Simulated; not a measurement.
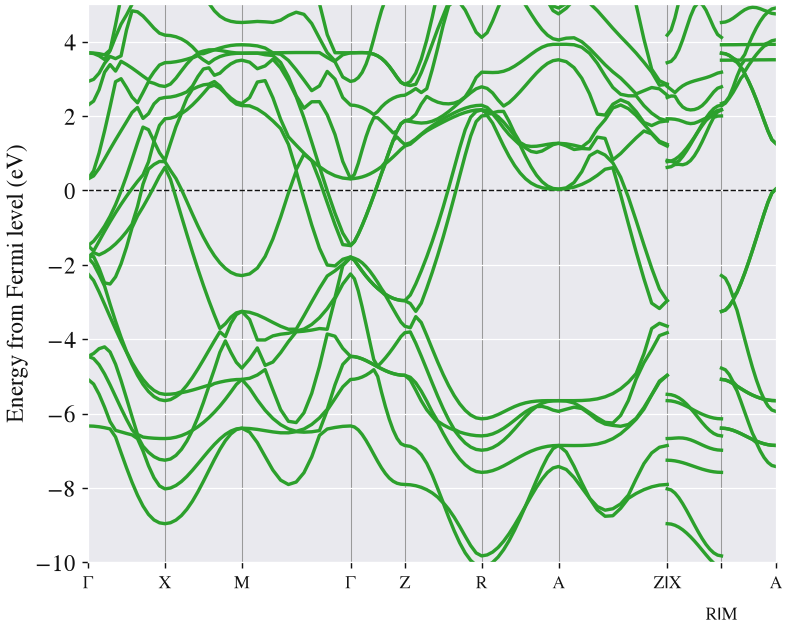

Band structure of Ta₂CN, space group P4/mmm (No. 123), 4 atoms in the cell (a = 3.147 Å, c = 4.458 Å (tetragonal axes)). r2SCAN, built-in PAW, no spin polarisation, no spin-orbit coupling, 8×8×6 k mesh, 500 eV cutoff, Fermi-Dirac smearing of 0.05 eV. Energies are counted from the Fermi level.

A metal: 4 bands cross the Fermi level along this path. At R the nearest levels lie 6.14 eV below and 2.00 eV above the Fermi level.

Spin-orbit coupling is left out, which matters for Ta. The PAW data sets were made with another functional. The cell is at −6 GPa in this functional. The cell comes from a database of computed structures, and whether it is the stable form of this composition wasn't checked.

The r2SCAN band structure behind this (4 atoms in its input) took 6.2 s on 2 threads of Intel Xeon Platinum 8375C (Ice Lake), with a peak memory of 0.54 GiB. The host was shared, so the time is rough. The program was a development build.
